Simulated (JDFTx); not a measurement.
**A series of single points on CdI2**

System: CdI2 (3 atoms in the cell).
Method: Kohn-Sham DFT of a periodic cell, PBEsol, PseudoDojo-SR-PBEsol-0.4.1-standard, no spin polarisation (JDFTx 1.7.0 (patched build)).

The 7 runs differ only in the geometry, by an even scaling of the cell at fixed fractional positions. The structure derives from an entry of the Crystallography Open Database.

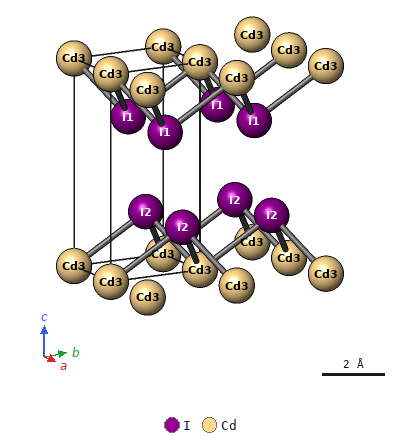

Figure 1. The structure of run 4 (ball-and-stick view of the cell of the calculation, repeated 2 × 2 × 1, seen slightly off an axis; atoms are numbered from 1 in the order of the input). An atom can appear more than once, as a periodic image.

## Input of run 4
```
lattice \
    8.0199976729    -4.0099988365     0.0000000000 \
    0.0000000000     6.9455217231     0.0000000000 \
    0.0000000000     0.0000000000    12.9616314888
coords-type Lattice
ion I      0.6666666667     0.3333333333     0.7508000000 1
ion I      0.3333333333     0.6666666667     0.2492000000 1
ion Cd     0.0000000000     0.0000000000     0.0000000000 1

ion-species pseudo/I.upf
ion-species pseudo/Cd.upf
elec-cutoff 51 408
elec-ex-corr gga-PBEsol
kpoint-folding 7 7 4
elec-smearing Fermi 0.0018374661
elec-n-bands 24
electronic-SCF nIterations 100 energyDiffThreshold 1e-09
electronic-minimize nIterations 30 energyDiffThreshold 1e-7
forces-output-coords Cartesian

dump-name run.$VAR
dump End Ecomponents EigStats BandEigs Kpoints Forces Stress ElecDensity Dtot KEdensity
```

Command:
```bash
jdftx -c 1 -i CdI2.in -o CdI2.out
```

Run 6 differs from it as follows:
```diff
-    8.0199976729    -4.0099988365     0.0000000000 \
-    0.0000000000     6.9455217231     0.0000000000 \
-    0.0000000000     0.0000000000    12.9616314888
+    8.1255360609    -4.0627680305     0.0000000000 \
+    0.0000000000     7.0369206483     0.0000000000 \
+    0.0000000000     0.0000000000    13.1321988317
```

## Results, with one run withheld

```tsv
run	volume per atom (Å³)	free energy per atom, from the lowest run given (meV)	pressure (GPa)	gap on the mesh (eV)
1	33.523	10.38	2.02	2.39
2	34.237	3.33	1.13	2.37
3	34.950	0.00	0.34	2.36
4	35.663	0.00	−0.36	2.34
5	36.377	2.94	−0.98	2.31
6	37.090	?	?	?
7	37.803	16.32	−2.02	2.19
```

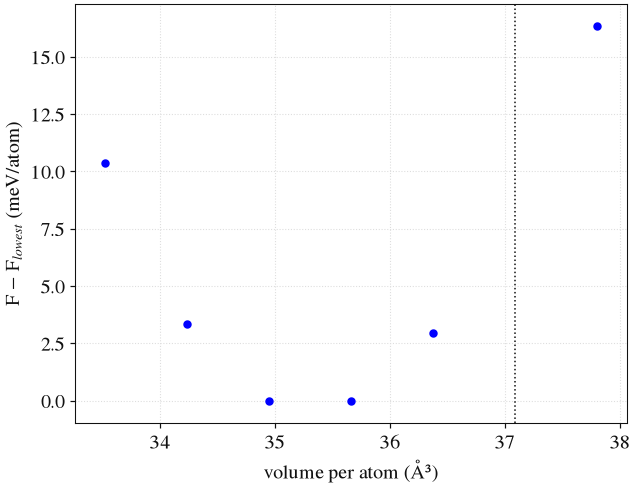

Figure 2. Free energy per atom of the runs given; the dotted line marks run 6.

Fit the runs given and predict run 6.

A cubic polynomial in V^(−2/3) (the Birch–Murnaghan form), fitted to the 6 runs given, misses them by at most 0.01 meV per atom. With x = V^(−2/3) − 0.09279 Å⁻², it reads F = −0.36823 − 260.8 x + 9.9292e+05 x² + 4.9935e+06 x³ (meV per atom). At run 6 it gives 8.47 meV per atom, and the run itself gives 8.47. The slope of the fit gives a pressure −dF/dV of −1.51 GPa there, and the run prints −1.53 GPa. The fit has its minimum at 35.304 Å³ per atom, where V d²F/dV² gives 34.7 GPa. Cell shape and fractional positions are held, so this is the stiffness under even scaling; the relaxed bulk modulus wasn't computed and can be far lower in a crystal of layers, chains or molecules like this one. The gap on the mesh goes, without turning, from 2.39 eV in run 1 to 2.19 eV in run 7; run 6 has 2.25 eV. These are gaps of this functional on this mesh, which can miss the band edges; they aren't the measured gap.

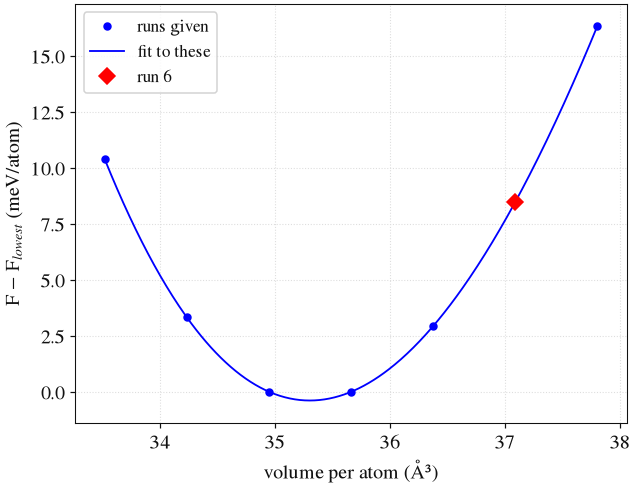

Figure 3. The fit and the withheld run.

## Some lines of the output (run 6)
```
[...]
unit cell volume = 750.883
     Etot =     -191.3264626807990112
        F =     -191.3264626808003754
	HOMO-LUMO gap: +0.082585
	Optical gap  : +0.087001 at state 0 ( [ +0.000000 +0.000000 +0.000000 ] spin 0 )
```

Cost: 7 timed runs behind this (PBEsol equation of state; inputs of 3 atoms) took 6.5 to 7.6 min of wall time each (median 6.7 min), on one thread of Arm Neoverse V1. The hosts were shared with other jobs, which can slow a run.
